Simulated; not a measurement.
System: YCuO₂, space group R-3m (No. 166).

The cell holds 4 atoms.

How it was computed, with an electronic-structure code: volume and cell lengths of one structure relaxed by several density functionals; plane waves with PAW datasets, Γ-centred k mesh. All runs: no spin polarisation.

| setting | value |
| --- | --- |
| occupations | Gaussian |
| smearing width | 0.02 eV |

The space group named is that of the starting cell.

What does the calculation give for the volume by functional? The cases: PBE+D3(BJ); PBE; PBEsol.

PBEsol gives 15.051 Å³/atom, PBE+D3(BJ) 15.290 Å³/atom and PBE 15.620 Å³/atom.

```csv
functional,volume (Å³/atom),gap on the k mesh (eV)
PBE+D3(BJ),15.290,2.745
PBE,15.620,2.676
PBEsol,15.051,2.704
```

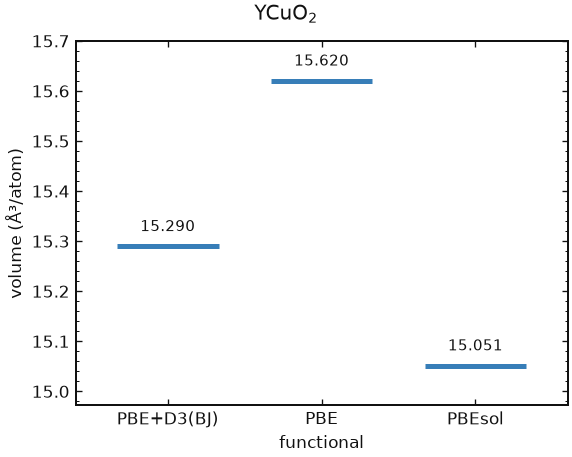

Note: odd k mesh can miss points on the zone edge.

Wall time of the runs with 4 atoms in the input, where recorded: PBE+D3(BJ) cell relaxation, 60 s; PBE cell relaxation, 66 s; PBEsol cell relaxation, 71 s. They ran on one thread (processor not recorded). Each time covers all that its run computed. The program was a development build.
